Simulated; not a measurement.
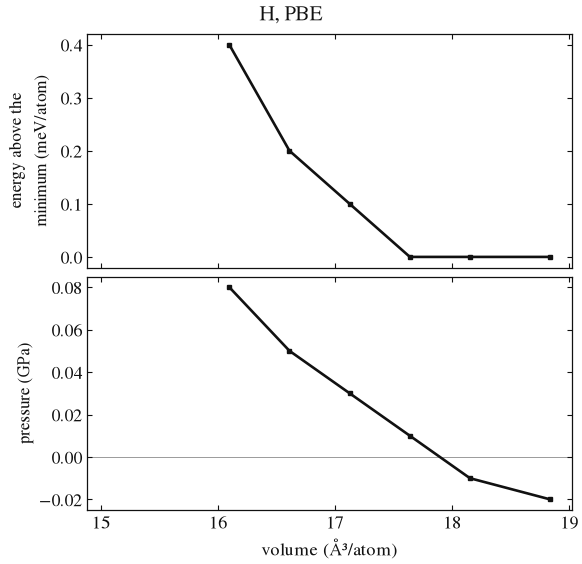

Plotted: energy above the minimum and pressure against volume for H, space group Cmcm (No. 63).

Starting cell:
```yaml
crystal:
  lattice:
    - [1.77299, -2.85123, 0.00000]
    - [1.77299, 2.85123, 0.00000]
    - [0.00000, 0.00000, 6.77555]
  atoms:
    - { symbol: H, position: [0.55394, 0.44606, 0.96828] }
    - { symbol: H, position: [0.44606, 0.55394, 0.03172] }
    - { symbol: H, position: [0.44606, 0.55394, 0.46828] }
    - { symbol: H, position: [0.55394, 0.44606, 0.53172] }
```

Calculation: third-order Birch-Murnaghan fit to density functional energies at scaled volumes of the given relaxed cell, shape and atoms relaxed at each volume; energies count from the fitted minimum; plane waves with PAW datasets, Γ-centred k mesh. Level: PBE, no spin polarisation.

wave cutoff 420 eV; k mesh 8×8×4; occupations Gaussian; smearing width 0.02 eV.

The points at volume 15.071 Å³/atom and 15.585 Å³/atom are left out of the plot. What values does the calculation give there?

| volume (Å³/atom) | energy above the minimum (meV/atom) | pressure (GPa) |
| --- | --- | --- |
| 15.071 | 1.2 | 0.15 |
| 15.585 | 0.8 | 0.11 |

Caveats: lies under the reference phase in this functional; weakly bound, no dispersion correction; xc potential rough in thin density.

Wall-clock times with 4 atoms in the input, where recorded: PBE cell relaxation, 1.9 s on one thread of Intel Xeon 6975P-C (Granite Rapids); PBE fixed-volume relaxation (7 runs), 5.5 to 8.2 s each on one thread (processor not recorded). The times give a sense of scale, and aren't a controlled comparison. Some hosts were shared, and the program was a development build.
